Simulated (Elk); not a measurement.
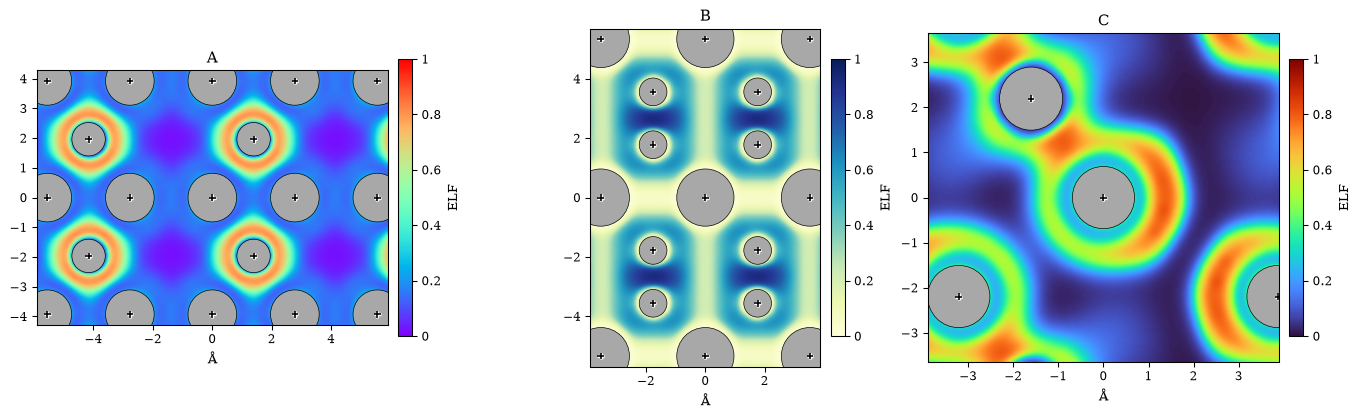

The electron localisation function of 3 systems, each on a plane through atoms (crosses mark nuclei in the plane; grey discs cover the cores).

All numbers below come from Elk, Kohn-Sham DFT of a periodic cell, PBE, APW+lo converged.

System 1: Cu₂S, the (011) plane of the conventional cell. Space group Fm-3m; a structure from a database of computed crystals, not necessarily the ambient phase.

```yaml
crystal:
  lattice:
    - [5.55296, 0.00000, 0.00000]
    - [0.00000, 5.55296, 0.00000]
    - [0.00000, 0.00000, 5.55296]
  atoms:
    - { symbol: Cu, position: [0.25000, 0.25000, 0.25000] }
    - { symbol: Cu, position: [0.75000, 0.75000, 0.25000] }
    - { symbol: Cu, position: [0.75000, 0.25000, 0.75000] }
    - { symbol: Cu, position: [0.25000, 0.75000, 0.75000] }
    - { symbol: Cu, position: [0.75000, 0.25000, 0.25000] }
    - { symbol: Cu, position: [0.25000, 0.75000, 0.25000] }
    - { symbol: Cu, position: [0.25000, 0.25000, 0.75000] }
    - { symbol: Cu, position: [0.75000, 0.75000, 0.75000] }
    - { symbol: S, position: [0.00000, 0.00000, 0.00000] }
    - { symbol: S, position: [0.50000, 0.50000, 0.00000] }
    - { symbol: S, position: [0.50000, 0.00000, 0.50000] }
    - { symbol: S, position: [0.00000, 0.50000, 0.50000] }
```

System 2: SiTe₂, the (110) plane of the conventional cell. Space group P-3m1; a structure from a database of computed crystals, not necessarily the ambient phase.

System 3: MgB₂, the (110) plane of the conventional cell. Space group P6/mmm.

```xyz
3
Lattice="3.0850 0.0000 0.0000 -1.5425 2.6717 0.0000 0.0000 0.0000 3.5230" Properties=species:S:1:pos:R:3 pbc="T T T"
Mg    0.0000    0.0000    0.0000
B     1.5425    0.8906    1.7615
B     0.0000    1.7811    1.7615
```

> Match each panel to its system.

Panel A is system 1, Cu₂S: the plane holds Cu and S. Cu–S (2.40 Å): the ELF peaks at about 0.80 in the valence shell of S, 0.9 Å from its nucleus, and is about 0.35 at the midpoint. Panel B is system 3, MgB₂: the plane holds Mg and B. B–B (1.78 Å): the ELF peaks at about 0.90 between the atoms. Panel C is system 2, SiTe₂: the plane holds Te and Si. Si–Te (2.72 Å): the ELF peaks at about 0.80 between the atoms.

Cost: 3 timed runs behind this (PBE single point; inputs of 3 atoms) took 34 to 93 s of wall time each, on 4 threads of Intel Xeon 6975P-C (Granite Rapids) or Intel Xeon Platinum 8488C (Sapphire Rapids). Launch command: `OMP_NUM_THREADS=4 elk`. The hosts were shared, so the times are rough.
